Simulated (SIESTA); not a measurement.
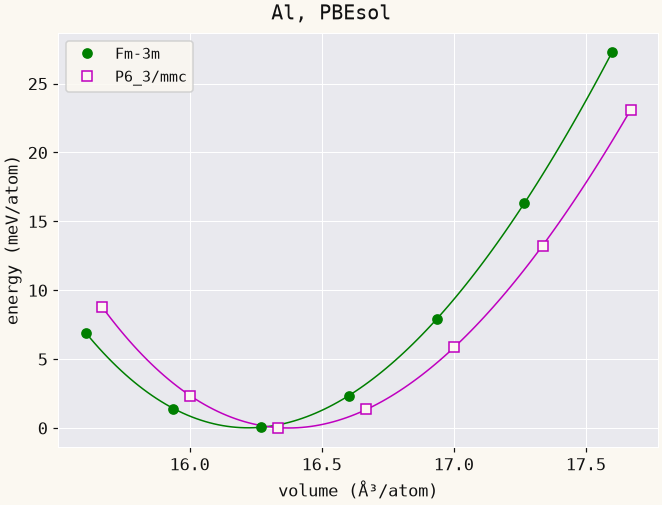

How it was computed, with SIESTA 5.4.2: DFT in numerical atomic orbitals with pseudopotentials, no spin polarisation; energies at scaled volumes of the given cell, shape and fractions fixed, counted from the fit's minimum, third-order Birch-Murnaghan fit. Level: PBEsol.

- occupations: Fermi–Dirac
- smearing width: 0.05 eV
- potentials: PseudoDojo 0.4 standard, converted to PSML, two zetas on semicore shells

Figure. Energy against volume, with one curve for each structure, for Al. Each energy curve has its own zero, so the curves don't rank the structures.

Settings that differ: Fm-3m: k mesh 11×11×11; P6_3/mmc: k mesh 11×11×6.

The fitted equilibrium volumes, smallest first, are Fm-3m 16.222, P6_3/mmc 16.375 Å³/atom. The fitted bulk moduli, smallest first, are P6_3/mmc 84.5, Fm-3m 87.8 GPa.

Limits of the calculation: mulliken charges mean little with such far-reaching orbitals.

Time and hardware: of two timed runs behind this (PBEsol equation of state), the shorter took 7.5 min of wall time and the longer 8 min, on one thread of Arm Neoverse N1 or Arm Neoverse V1. The hosts were shared with other jobs, which can slow a run.
